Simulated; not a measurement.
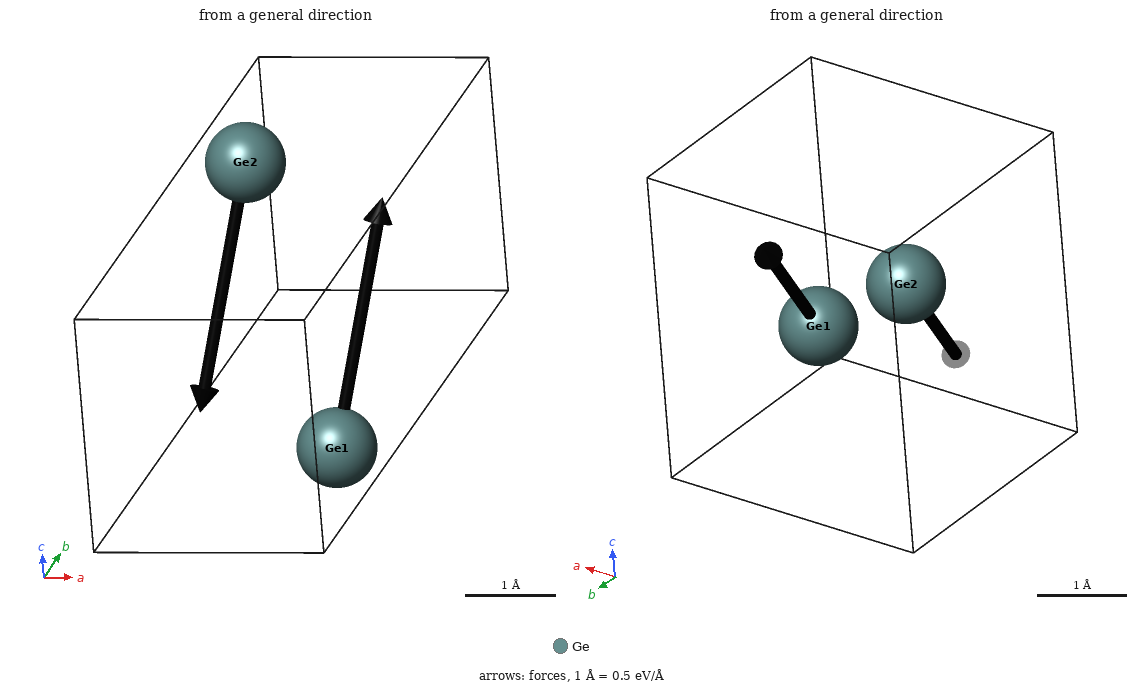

The image is a spheres-only drawing of a crystal, viewed from two general directions. The frame is the cell (the run's own, in a reduced setting); atoms at its boundary are shown with their periodic copies. The arrows are the computed forces on the atoms.

System: Ge. All computed values are from DFT PBE, scalar-relativistic, plane waves, PAW. Settings: a 420 eV plane-wave basis, k-points about 0.16 Å⁻¹ apart, Gaussian smearing of 0.1 eV, no spin polarisation.

Is the structure at rest?

No. The atoms still feel forces of up to about 1.2 eV/Å, far above a usual threshold of 0.01 to 0.03 eV/Å.

Find the atom with the largest force.

Ge1 and Ge2, about 1.2 eV/Å.

The starting point was a structure listed in the Materials Project. The cell was then strained or its atoms displaced on purpose. An electronic-structure calculation with the program was run on it.

Time and hardware: the PBE single point behind this (2 atoms in its input) took 1.7 min of wall time on one thread (processor not recorded). The program was a development build.
